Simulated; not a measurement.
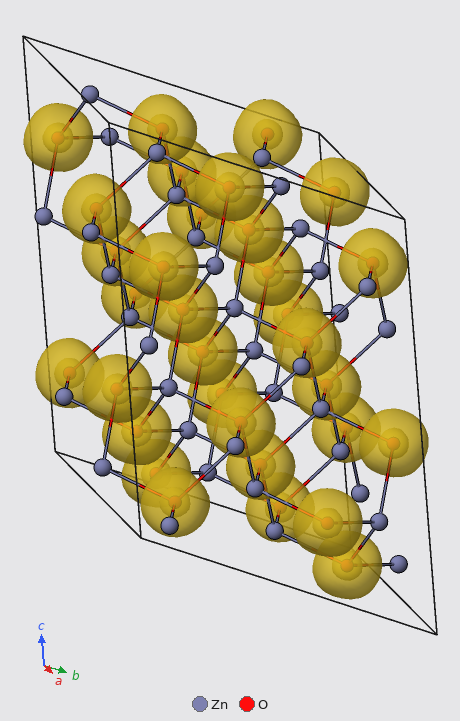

*ZnO. Isosurface of the electron localisation function at 0.7 (yellow), seen slightly off an axis. Only the valence region is drawn (cores and ρ < 0.01 e/Å³ removed). Sticks mark near contacts.*

Space group P6₃mc; a cell that goes back to a database of computed crystals (as listed there, or changed since), not necessarily the ambient phase.

Level of theory: DFT PBE, scalar-relativistic, plane waves, PAW.

Describe the localisation domains.

The surface consists of 32 regions wrapped around O (the valence shell of each), counted in one cell of 64 atoms. Regions shared between cells count once. Profiles from the grid: Zn–O (2.00 Å): the ELF peaks at about 0.85 in the valence shell of O, 0.6 Å from its nucleus, and is about 0.25 at the midpoint; no localised pair shows between them.

The PBE single point behind this (64 atoms in its input) needed 50 s (wall time) on 8 threads of Arm Neoverse V2, with a peak memory of 5.1 GiB. The host was shared, and the program was a development build.
